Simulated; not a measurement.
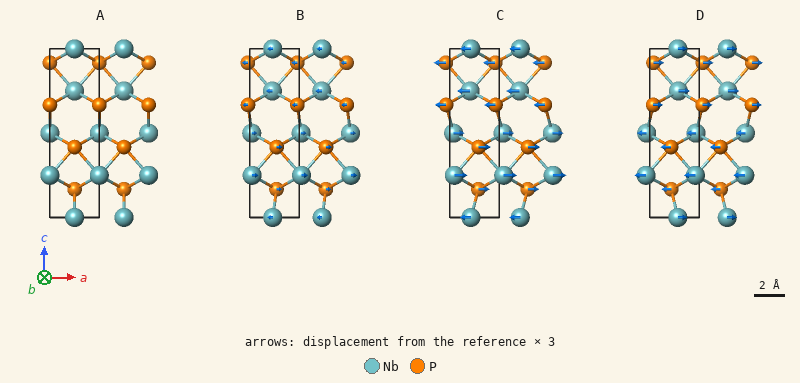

A scan of crystalline NbP (I4_1md): a normal mode of wave vector (1/2, 1/2, 1/2) of the primitive cell, folded into a doubled cell, (one arbitrary combination within a set of 2 degenerate modes) is frozen in with the cell fixed, the amplitude being the largest displacement of an atom. The picture is a ball-and-stick view of the cell of the calculation, repeated 2 × 2 × 1 with one cell outlined, seen along the b axis. Blue arrows: displacements from the reference.

Level of theory: DFT PBE, scalar-relativistic, plane waves, PAW. Set-up: plane-wave cutoff 420 eV; k-point mesh 14 × 14 × 4; occupations gaussian; smearing width 0.15 eV; no spin polarisation. Energies (free energies at the smearing named) are counted from the relaxed crystal.

Rank the frames from lowest to highest energy.

Answer. Lowest first: A (the amplitude 0.00 Å, 0 meV/cell), B (the amplitude −0.15 Å, 152 meV/cell), D (the amplitude 0.2625 Å, 463 meV/cell), C (the amplitude −0.30 Å, 601 meV/cell). Over the whole scan: the harmonic wavenumber of the mode is 94 cm⁻¹, a stable vibration. Of the computed points the lowest is at the amplitude 0.00 Å, 0 meV/cell. At the ends of the scan the energy is 601 meV/cell (−0.30 Å) and 601 meV/cell (0.30 Å). The well is symmetric. At the highest point the shortest interatomic distance is 2.52 Å, against 2.54 Å in the reference.

Wall-clock times, where recorded: PBE single point (8 runs, 8 atoms), 6.2 to 14 s each; PBE phonon run, 82 s. They ran on 2 threads of AMD EPYC 9R45 (Zen 5). Launch command: `dft run input.yaml --threads 2 --pin off --max-ram 5120MiB --backend cpu --events-out ev --progress --plain --runs-dir out`. The times give a sense of scale, and aren't a controlled comparison. The hosts were shared, so the times are rough. The program was a development build.
